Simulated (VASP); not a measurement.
# BaO2 (I4/mmm) in VASP: settings compared, part 2 of 2

VASP 6.6.1. The steps go on from the part before.

**3. Band structure, LDA, spin-orbit coupling, no magnetisation**

INCAR

```
PREC     = Accurate       # precision mode
ENCUT    = 520            # plane-wave cutoff, eV
EDIFF    = 1E-6           # SCF threshold, eV
ISMEAR   = -1             # smearing method
SIGMA    = 0.05           # smearing width, eV
LREAL    = False          # projectors in reciprocal space
LASPH    = True           # aspherical terms in the spheres
NELM     = 60             # most SCF steps
ALGO     = Normal         # electronic algorithm
ISIF     = 2              # what is computed and relaxed
LWAVE    = False          # write WAVECAR
LCHARG   = False          # write CHGCAR
MAGMOM   = 0 0 0 0 0 0 0 0 0 # initial moments
LORBIT   = 11             # projections on sites
LSORBIT  = True           # spin-orbit coupling
GGA_COMPAT= False        
GGA      = CA             # functional
```

KPOINTS

```
Automatic mesh
0
Gamma
  7 7 7
```

POSCAR

```
BaO2
1.0
   -1.9008000000      1.9008000000      3.3893000000
    1.9008000000     -1.9008000000      3.3893000000
    1.9008000000      1.9008000000     -3.3893000000
Ba O
1 2
Direct
    0.0000000000      0.0000000000      0.0000000000
    0.6093000000      0.6093000000      0.0000000000
    0.3907000000      0.3907000000      0.0000000000
```

KPOINTS_OPT

```
path GXYSGZS1NPY1Z,XP
15
line-mode
reciprocal
 0.0000000000  0.0000000000  0.0000000000  G
 0.0000000000  0.0000000000  0.5000000000  X

 0.0000000000  0.0000000000  0.5000000000  X
-0.1572616499  0.1572616499  0.5000000000  Y

-0.1572616499  0.1572616499  0.5000000000  Y
-0.3286308249  0.3286308249  0.3286308249  S

-0.3286308249  0.3286308249  0.3286308249  S
 0.0000000000  0.0000000000  0.0000000000  G

 0.0000000000  0.0000000000  0.0000000000  G
 0.5000000000  0.5000000000 -0.5000000000  Z

 0.5000000000  0.5000000000 -0.5000000000  Z
 0.3286308249  0.6713691751 -0.3286308249  S1

 0.3286308249  0.6713691751 -0.3286308249  S1
 0.0000000000  0.5000000000  0.0000000000  N

 0.0000000000  0.5000000000  0.0000000000  N
 0.2500000000  0.2500000000  0.2500000000  P

 0.2500000000  0.2500000000  0.2500000000  P
 0.5000000000  0.5000000000 -0.1572616499  Y1

 0.5000000000  0.5000000000 -0.1572616499  Y1
 0.5000000000  0.5000000000 -0.5000000000  Z

 0.0000000000  0.0000000000  0.5000000000  X
 0.2500000000  0.2500000000  0.2500000000  P
```

Potentials or basis: VASP PAW LDA potentials, release 64 (Ba_sv, O).

Started as:

```bash
$ cat potpaw_LDA.64/Ba_sv/POTCAR potpaw_LDA.64/O/POTCAR > POTCAR
$ mpirun -np 1 vasp_ncl > vasp.out
```

Wall time 7.2 min (1 thread of Intel Xeon Platinum 8259CL at 2.50GHz (Skylake/Cascade Lake), shared host); peak memory 0.33 GiB.

It converged, with:

```yaml
Free_energy: -19.6697 eV
Pressure: -2.7 GPa
Largest_force: 0.271 eV/Å
Valence_electrons_inside_the_program's_atomic_spheres: Ba 7.93; O 4.90
```

Forces on the atoms (eV/Å):
```
Ba   0.000  0.000  0.000
O    0.000  0.000 -0.271
O    0.000  0.000  0.271
```

Stress tensor (GPa, compression positive):
```
-2.34  0.00  0.00
 0.00 -2.34  0.00
 0.00  0.00 -3.41
```

**4. Band structure, PBEsol**

INCAR

```
PREC     = Accurate       # precision mode
ENCUT    = 520            # plane-wave cutoff, eV
EDIFF    = 1E-6           # SCF threshold, eV
ISMEAR   = -1             # smearing method
SIGMA    = 0.05           # smearing width, eV
LREAL    = False          # projectors in reciprocal space
LASPH    = True           # aspherical terms in the spheres
NELM     = 80             # most SCF steps
ALGO     = Normal         # electronic algorithm
ISIF     = 2              # what is computed and relaxed
LWAVE    = False          # write WAVECAR
LCHARG   = False          # write CHGCAR
GGA      = PS             # functional
```

KPOINTS

```
Automatic mesh
0
Gamma
  10 10 10
```

POSCAR is that of step 3.

KPOINTS_OPT is that of step 3.

Potentials or basis: VASP PAW PBE potentials, release 64 (Ba_sv, O).

Started as:

```bash
$ cat potpaw_PBE.64/Ba_sv/POTCAR potpaw_PBE.64/O/POTCAR > POTCAR
$ mpirun -np 1 vasp_std > vasp.out
```

It took 2 min on 1 thread of Intel Xeon Platinum 8259CL at 2.50GHz (Skylake/Cascade Lake), shared host; peak memory 0.25 GiB.

Results (log left out):

* Free energy: -18.3055 eV
* Pressure: 0.5 GPa
* Largest force: 0.033 eV/Å
* Band gap on the k mesh: 1.99 eV, direct
* Band gap along the path: 1.99 eV, direct

Forces on the atoms (eV/Å):
```
Ba   0.000  0.000  0.000
O    0.000  0.000 -0.033
O    0.000  0.000  0.033
```

Stress tensor (GPa, compression positive):
```
0.39 0.00 0.00
0.00 0.39 0.00
0.00 0.00 0.87
```

Levels at the corners of the path, in eV from the valence-band top:
| point | band 8 | band 9 | band 10 | band 11 | band 12 | band 13 | band 14 | band 15 |
| --- | --- | --- | --- | --- | --- | --- | --- | --- |
| Γ | -3.52 | -3.52 | -1.21 | -1.21 | 3.18 | 4.47 | 5.10 | 7.20 |
| X | -3.23 | -3.15 | -2.36 | -0.25 | 4.82 | 6.30 | 6.49 | 7.92 |
| X | -3.23 | -3.15 | -2.36 | -0.25 | 4.82 | 6.30 | 6.49 | 7.92 |
| Y | -4.07 | -3.32 | -1.61 | -0.19 | 4.69 | 5.92 | 6.67 | 7.32 |
| Y | -4.07 | -3.32 | -1.61 | -0.19 | 4.69 | 5.92 | 6.67 | 7.32 |
| S | -4.48 | -4.36 | -0.29 | -0.17 | 4.40 | 4.45 | 5.58 | 7.64 |
| S | -4.48 | -4.36 | -0.29 | -0.17 | 4.40 | 4.45 | 5.58 | 7.61 |
| Γ | -3.52 | -3.52 | -1.21 | -1.21 | 3.18 | 4.47 | 5.10 | 7.19 |
| Γ | -3.52 | -3.52 | -1.21 | -1.21 | 3.18 | 4.47 | 5.10 | 7.20 |
| Z | -3.50 | -3.50 | 0.00 | 0.00 | 1.99 | 4.32 | 5.80 | 7.93 |
| Z | -3.50 | -3.50 | 0.00 | 0.00 | 1.99 | 4.32 | 5.80 | 7.93 |
| S1 | -4.48 | -4.36 | -0.29 | -0.17 | 4.40 | 4.45 | 5.58 | 7.63 |
| S1 | -4.48 | -4.36 | -0.29 | -0.17 | 4.40 | 4.45 | 5.58 | 7.62 |
| N | -4.81 | -4.66 | -0.46 | -0.33 | 3.02 | 4.88 | 5.92 | 7.13 |
| N | -4.81 | -4.66 | -0.46 | -0.33 | 3.02 | 4.88 | 5.92 | 7.13 |
| P | -3.28 | -3.28 | -1.23 | -1.23 | 3.41 | 6.45 | 6.45 | 6.52 |
| P | -3.28 | -3.28 | -1.23 | -1.23 | 3.41 | 6.45 | 6.45 | 6.52 |
| Y1 | -4.07 | -3.32 | -1.61 | -0.19 | 4.69 | 5.92 | 6.67 | 7.32 |
| Y1 | -4.07 | -3.32 | -1.61 | -0.19 | 4.69 | 5.92 | 6.67 | 7.32 |
| Z | -3.50 | -3.50 | 0.00 | 0.00 | 1.99 | 4.32 | 5.80 | 7.93 |
| X | -3.23 | -3.15 | -2.36 | -0.25 | 4.82 | 6.30 | 6.49 | 7.92 |
| P | -3.28 | -3.28 | -1.23 | -1.23 | 3.41 | 6.45 | 6.45 | 6.52 |

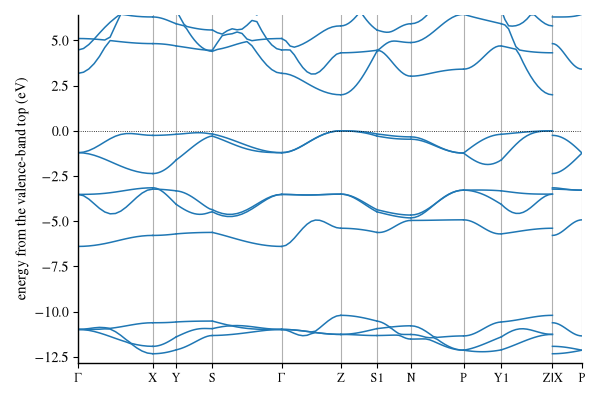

Bands along the path. Deeper bands lie below the picture.

Caveat: the PAW data sets were made with another functional, which shifts forces and pressure a little; spin-orbit coupling is left out, which moves the levels of the heavy elements. As with any semilocal functional, this PBEsol gap is likely too small.

**5. The runs side by side**

```csv
level,potentials or basis,spin,k mesh,gap on the mesh (eV),pressure (GPa),largest force (eV/Å)
LDA,"VASP PAW LDA potentials, release 64 (Ba_sv, O)",off,10 × 10 × 10,1.93,-,-
LDA,"VASP PAW LDA potentials, release 64 (Ba_sv, O)","SOC, no magnetisation",7 × 7 × 7,-,-2.7,0.27
PBEsol,"VASP PAW PBE potentials, release 64 (Ba_sv, O)",off,10 × 10 × 10,1.99,0.5,0.03
```

Alike in all rows: task band structure; cell as given; cutoff (eV) 520; smearing fermi-dirac 0.05 eV.

Caveats: spin-orbit coupling is left out, which moves the levels of the heavy elements (some runs); the PAW data sets were made with another functional, which shifts forces and pressure a little (some runs).

Total energies depend on the potentials used, so only differences within one code and one set of settings carry meaning.
